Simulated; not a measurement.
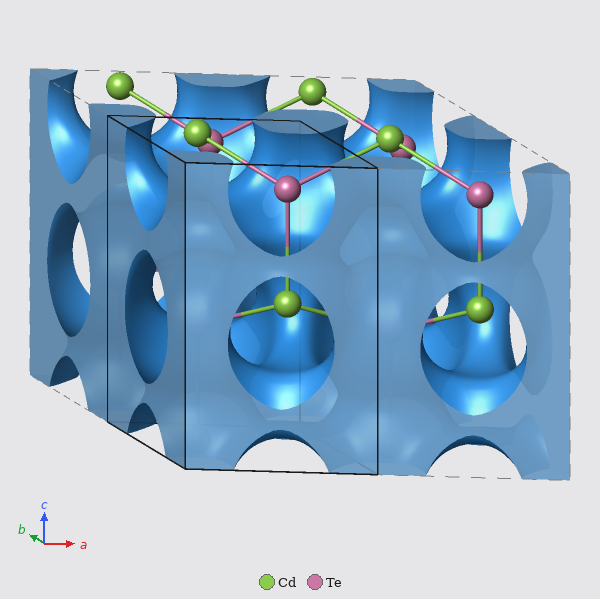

Crystal voids of CdTe (P6_3mc, No. 186): the blue surface encloses the regions where the procrystal electron density, the sum of the densities of spherically averaged neutral Hartree-Fock atoms, is below 0.01 e/bohr³ (2×2×1 cells, view slightly off an axis). No self-consistent density enters. Pale faces close the region where the drawn box cuts it. From Rb on the atoms have core potentials, so only their outer electrons count. The usual level for crystal voids is 0.002 e/bohr³; a higher level takes in more of the interstitial space.

Origin of the cell: the input geometry of an electronic-structure calculation (not necessarily at equilibrium).

```cif
data_structure
_symmetry_space_group_name_H-M 'P6_3mc'
_symmetry_Int_Tables_number 186
_cell_length_a 4.6333
_cell_length_b 4.6333
_cell_length_c 7.6024
_cell_angle_alpha 90.000
_cell_angle_beta 90.000
_cell_angle_gamma 120.000
_cell_volume 141.34
loop_
_atom_site_label
_atom_site_type_symbol
_atom_site_symmetry_multiplicity
_atom_site_Wyckoff_symbol
_atom_site_fract_x
_atom_site_fract_y
_atom_site_fract_z
_atom_site_occupancy
Cd1 Cd 2 b 0.33333 0.66667 0.00036 1
Te1 Te 2 b 0.33333 0.66667 0.37464 1
```

Q: What share of the cell is void by this measure?

A: The voids take about 41 % of the cell (58 Å³ of 141.3 Å³) and are bounded by about 84 Å² of surface per cell.

Q: What shape does the empty space take in three dimensions?

A: Where they connect, they form a three-dimensional network.

Q: How low does the density fall, and where?

A: To about 0.0015 e/bohr³ near 0.00, 0.00, 0.17 (fractional), 3.0 Å from the nearest nucleus.

Q: At what density do the voids first join through the crystal?

A: At about 0.0029 e/bohr³, as one-dimensional channels along [001].

The PBE single point behind this (4 atoms in its input) took 36 s of wall time on one thread (processor not recorded). The program was a development build.
